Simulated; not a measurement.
# What a change does: single-point calculation on GeSe2

System: GeSe2 (6 atoms in the cell).
Method of the first run: DFT, PBE, plane waves, PAW, no spin polarisation.

The structure derives from an entry of the Crystallography Open Database. Text and figures count atoms from 1; the logs count them from 0 in places.

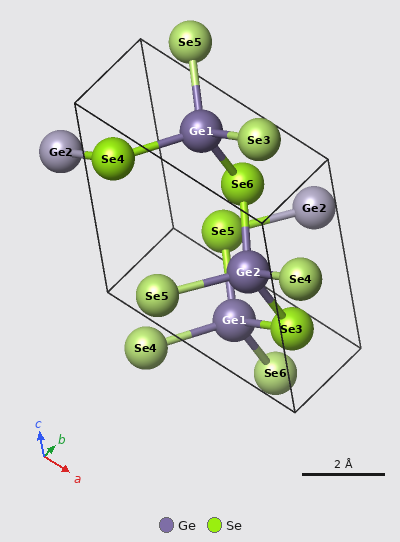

The structure (ball-and-stick view of the reduced cell, seen slightly off an axis; neighbours outside the cell are drawn fainter; atoms are numbered from 1 in the order of the input). An atom can appear more than once, as a periodic image. Near neighbours in the periodic cell (some may lie outside the picture): Ge has 4 Se at 2.38 Å; Se has 2 Ge at 2.38 Å.

Input, the first run:
```yaml
crystal:
  lattice:
    - [-2.74796418047, 2.74796418047, 4.989281897475]
    - [2.74796418047, -2.74796418047, 4.989281897475]
    - [2.74796418047, 2.74796418047, -4.989281897475]
  atoms:
    - { symbol: Ge, position: [0.5, 0.5, -3.18267320552e-19] }
    - { symbol: Ge, position: [0.25, 0.75, 0.5] }
    - { symbol: Se, position: [0.3751885908292, 0.8964817169954, 0.02150419137607] }
    - { symbol: Se, position: [0.1035182830046, 0.1250224743806, 0.4787068738338] }
    - { symbol: Se, position: [0.8749775256194, 0.3536843994532, 0.9784958086239] }
    - { symbol: Se, position: [0.6463156005468, 0.6248114091708, 0.5212931261662] }
basis:
  ecutwfc: 420
  ecutrho_ratio: 4
kpoints:
  mp_grid: { grid: [6, 6, 6] }
hamiltonian:
  xc: pbe
scf:
  occupations: { method: gaussian, width: 0.05 }
  algorithm: density_mixing
output:
  forces: true
  stress: true
  write_density: true
  write_potential: true
  elf: true
  volumetric_format: npy
```

Launched with:
```bash
dft run input.yaml --threads 4 --pin off --max-ram 8192MiB --backend cpu --events-out ev --progress --plain --runs-dir out
```

Hardware: 4 threads of Arm Neoverse V1, 24 GiB of memory available, shared host.

Output, shortened to warnings, some set-up lines, iterations and results (the first run):
```
Basis set: ecut = 420 eV, 2929 PW (Γ), exchange–correlation on 90×90×90 points (8 copies of the dense FFT grid, shifted against one another)
Symmetry: 4 space group operations
k-points: 36 of 216 (time reversal used)
Initial density: superposition of atomic densities (neutral atoms: chi_scale 0, normalization atom), corrected by the library's trained network
[...]
SCF iter   1: F=—  HF=-30467.593365 eV  |F-HF|=—  |Δ(HF+E_count)|=         —  Δρ=1.26e-3  dr2=1.99e-3  ethr=1.77e-3  ⟨swp⟩=6.0  Hψ=7405  notcnv=0  defer=1
SCF iter   2: F=—  HF=-30467.592487 eV  |F-HF|=—  |Δ(HF+E_count)|=   8.78e-4  Δρ=7.81e-4  dr2=6.37e-4  ethr=2.17e-6  ⟨swp⟩=2.0  Hψ=3284  notcnv=0  defer=43
SCF iter   3: F=—  HF=-30467.592653 eV  |F-HF|=—  |Δ(HF+E_count)|=   1.67e-4  Δρ=2.25e-4  dr2=5.39e-5  ethr=6.92e-7  ⟨swp⟩=2.0  Hψ=2861  notcnv=0  defer=43
SCF iter   4: F=—  HF=-30467.592698 eV  |F-HF|=—  |Δ(HF+E_count)|=   4.46e-5  Δρ=9.42e-5  dr2=9.05e-6  ethr=5.85e-8  ⟨swp⟩=2.0  Hψ=2861  notcnv=0  defer=43
SCF iter   5: F=—  HF=-30467.592701 eV  |F-HF|=—  |Δ(HF+E_count)|=   3.08e-6  Δρ=3.29e-5  dr2=1.18e-6  ethr=9.84e-9  ⟨swp⟩=2.1  Hψ=3558  notcnv=0  defer=43
SCF iter   6: F=—  HF=-30467.592701 eV  |F-HF|=—  |Δ(HF+E_count)|=   1.63e-7  Δρ=1.68e-5  dr2=2.88e-7  ethr=1.28e-9  ⟨swp⟩=2.0  Hψ=3581  notcnv=0  defer=43
SCF iter   7: F=-30467.592701 eV  HF=-30467.592701 eV  |F-HF|=1.18e-8  |Δ(HF+E_count)|=   1.15e-7  Δρ=3.22e-6  dr2=1.50e-8  ethr=1.09e-10  ⟨swp⟩=12.8  Hψ=13603  notcnv=0
SCF 1 converged in 7 iterations: F = -30467.592701 eV  dr2 = 1.50e-8
  Residual-converged pass: ⟨swp⟩=1.0  Hψ=2160  notcnv=0  max |occ|·‖R‖ = 7.0e-9 eV (tolerance 1.0e-8 eV)  dr2=1.50e-8  dr2_onsite=4.84e-9  max |Δocc| = 7.0e-54
SCF converged after 7 iterations
Free energy (F): -30467.592701 eV
Harris-Foulkes:  -30467.592701 eV  (|F-HF|=1.18e-8)
Internal energy: -30467.592701 eV  (E = F + TS)
E sigma→0 (E₀):  -30467.592701 eV
Fermi energy:    7.764471 eV
--- Per-component energies (eV) ---
  E_band       = -1910.918229
  E_kinetic    = 695.560335
  E_local      = -15214.709473  (includes V_loc(G=0)·N_el)
  E_nonlocal   = -1542.801568
  E_hartree    = 7212.504767
  E_xc         = -567.117938
  E_vxc        = -520.711889  (∫ρ·V_xc dr)
  E_paw        = -11686.884747  (= ΣΔE_a)
  E_vpaw       = 246.731709  (= ΣTr[D̂ρ^β])
  E_aug_tail   = -0.001717  (compensation charges beyond the density's cutoff)
  E_ewald      = -9364.142360
  E_smearing   = -0.000000  (= −TS)
  E_closure    = -0.000000  (closes the sum)
  Σ components = -30467.592701   (vs F -30467.592701, Δ=0.00e0)
--- Forces (eV/Å), atoms counted from 1 ---
  atom   1  Ge     0.00000000     0.00000000     0.00000000
  atom   2  Ge     0.00000000     0.00000000     0.00000000
  atom   3  Se    -0.00104046    -0.00016266    -0.00326662
  atom   4  Se    -0.00016266     0.00104046     0.00326662
  atom   5  Se     0.00104046     0.00016266    -0.00326662
  atom   6  Se     0.00016266    -0.00104046     0.00326662
  max |Σ_I F_I| component: 6.46e-17 eV/Å
--- Stress (GPa, compression-positive) ---
        3.320780       0.000000      -0.000000
       -0.000000       3.320780      -0.000000
       -0.000000      -0.000000       3.454924
  P = ⅓ Tr σ = 3.3655 GPa (33.655 kbar)
```

For the second run the input was changed thus:
```diff
-  ecutwfc: 420
+  ecutwfc: "700 eV"
-  algorithm: density_mixing
+  initial_density: { chi_scale: 0.1 }
-  write_density: true
-  write_potential: true
-  elf: true
-  volumetric_format: npy
```

How does the second run compare with the first run?

The free energy of the second run is 0.8 meV per atom lower, which comes mainly from the change of cutoff or grids; a solver setting shouldn't move a converged energy. More plane waves can only lower the energy of a fixed Hamiltonian, so the higher cutoff gives the lower value. The SCF takes 9 iterations against 7. The plane waves at Γ go from 2929 to 6337. The two runs start from different initial densities, which also moves the count.

Output, shortened to warnings, some set-up lines, iterations and results (the second run):
```
Basis set: ecut = 700 eV, 6337 PW (Γ), exchange–correlation on 120×120×120 points (8 copies of the dense FFT grid, shifted against one another)
Symmetry: 4 space group operations
k-points: 36 of 216 (time reversal used)
Initial density: superposition of atomic densities (chi_scale 0.1, normalization cell, long waves kept (reshape's long-wave potential 0.02 eV rms))
[...]
SCF iter   1: F=—  HF=-30468.287723 eV  |F-HF|=—  |Δ(HF+E_count)|=         —  Δρ=3.83e-2  dr2=2.39e0  ethr=3.10e-3  ⟨swp⟩=6.1  Hψ=6949  notcnv=0
SCF iter   2: F=—  HF=-30467.755218 eV  |F-HF|=—  |Δ(HF+E_count)|=   5.33e-1  Δρ=1.97e-2  dr2=5.20e-1  ethr=2.60e-3  ⟨swp⟩=2.5  Hψ=2474  notcnv=0  defer=52
SCF iter   3: F=—  HF=-30467.619553 eV  |F-HF|=—  |Δ(HF+E_count)|=   1.36e-1  Δρ=6.89e-3  dr2=6.18e-2  ethr=5.65e-4  ⟨swp⟩=2.6  Hψ=2954  notcnv=0  defer=52
SCF iter   4: F=—  HF=-30467.593398 eV  |F-HF|=—  |Δ(HF+E_count)|=   2.62e-2  Δρ=1.82e-3  dr2=6.92e-3  ethr=6.72e-5  ⟨swp⟩=2.0  Hψ=2920  notcnv=0  defer=52
SCF iter   5: F=—  HF=-30467.596855 eV  |F-HF|=—  |Δ(HF+E_count)|=   3.46e-3  Δρ=5.53e-4  dr2=5.43e-4  ethr=7.53e-6  ⟨swp⟩=2.0  Hψ=2243  notcnv=0  defer=52
SCF iter   6: F=—  HF=-30467.597591 eV  |F-HF|=—  |Δ(HF+E_count)|=   7.35e-4  Δρ=1.05e-4  dr2=1.72e-5  ethr=5.91e-7  ⟨swp⟩=2.0  Hψ=2396  notcnv=0  defer=52
SCF iter   7: F=—  HF=-30467.597561 eV  |F-HF|=—  |Δ(HF+E_count)|=   3.03e-5  Δρ=5.61e-5  dr2=4.16e-6  ethr=1.87e-8  ⟨swp⟩=2.0  Hψ=3528  notcnv=0  defer=52
SCF iter   8: F=—  HF=-30467.597569 eV  |F-HF|=—  |Δ(HF+E_count)|=   8.71e-6  Δρ=1.34e-5  dr2=3.52e-7  ethr=4.52e-9  ⟨swp⟩=2.0  Hψ=3476  notcnv=0  defer=52
SCF iter   9: F=-30467.597570 eV  HF=-30467.597570 eV  |F-HF|=4.58e-8  |Δ(HF+E_count)|=   7.65e-7  Δρ=3.60e-6  dr2=2.54e-8  ethr=1.09e-10  ⟨swp⟩=4.0  Hψ=5904  notcnv=0
SCF 1 converged in 9 iterations: F = -30467.597570 eV  dr2 = 2.54e-8
SCF converged after 9 iterations
Free energy (F): -30467.597570 eV
Harris-Foulkes:  -30467.597570 eV  (|F-HF|=4.58e-8)
Internal energy: -30467.597570 eV  (E = F + TS)
E sigma→0 (E₀):  -30467.597570 eV
Fermi energy:    7.764198 eV
--- Per-component energies (eV) ---
  E_band       = -1911.182066
  E_kinetic    = 695.439793
  E_local      = -15215.066650  (includes V_loc(G=0)·N_el)
  E_nonlocal   = -1542.144341
  E_hartree    = 7212.830645
  E_xc         = -567.089213
  E_vxc        = -520.674481  (∫ρ·V_xc dr)
  E_paw        = -11687.425258  (= ΣΔE_a)
  E_vpaw       = 245.601683  (= ΣTr[D̂ρ^β])
  E_aug_tail   = -0.000185  (compensation charges beyond the density's cutoff)
  E_ewald      = -9364.142360
  E_smearing   = -0.000000  (= −TS)
  E_closure    = -0.000000  (closes the sum)
  Σ components = -30467.597570   (vs F -30467.597570, Δ=0.00e0)
--- Forces (eV/Å), atoms counted from 1 ---
  atom   1  Ge     0.00000000     0.00000000     0.00000000
  atom   2  Ge     0.00000000     0.00000000     0.00000000
  atom   3  Se    -0.00126722    -0.00016230    -0.00326646
  atom   4  Se    -0.00016230     0.00126722     0.00326646
  atom   5  Se     0.00126722     0.00016230    -0.00326646
  atom   6  Se     0.00016230    -0.00126722     0.00326646
  max |Σ_I F_I| component: 6.90e-17 eV/Å
--- Stress (GPa, compression-positive) ---
        3.318687      -0.000000      -0.000000
        0.000000       3.318687      -0.000000
       -0.000000      -0.000000       3.453089
  P = ⅓ Tr σ = 3.3635 GPa (33.635 kbar)
```

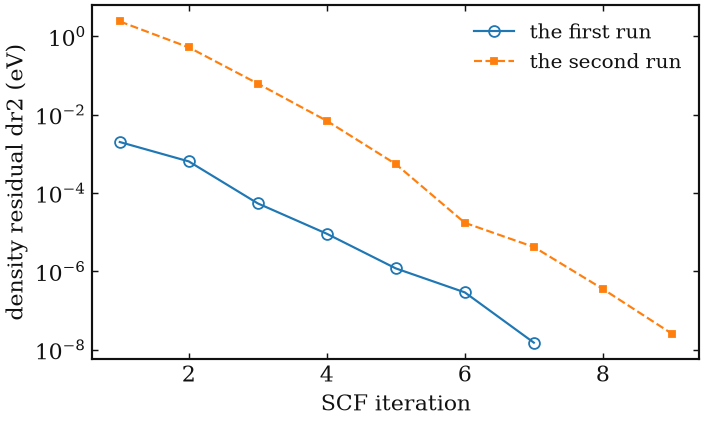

Convergence of the two runs: density residual dr2 against the SCF iteration. The first run takes 7 iterations in all, and the second run takes 9.

The two runs side by side:

| quantity | the first run | the second run |
| --- | --- | --- |
| outcome | converged | converged |
| free energy per atom (eV) | −5077.9321 | −5077.9329 |
| gap on the mesh (eV) | 0.98 | – |
| pressure (GPa) | 3.37 | 3.36 |
| largest force (eV/Å) | 0.003 | 0.004 |
| SCF iterations | 7 | 9 |
| irreducible k-points | 36 | 36 |
| plane waves at Γ | 2929 | 6337 |
| wall time (shared host) | 10 s | 14 s |
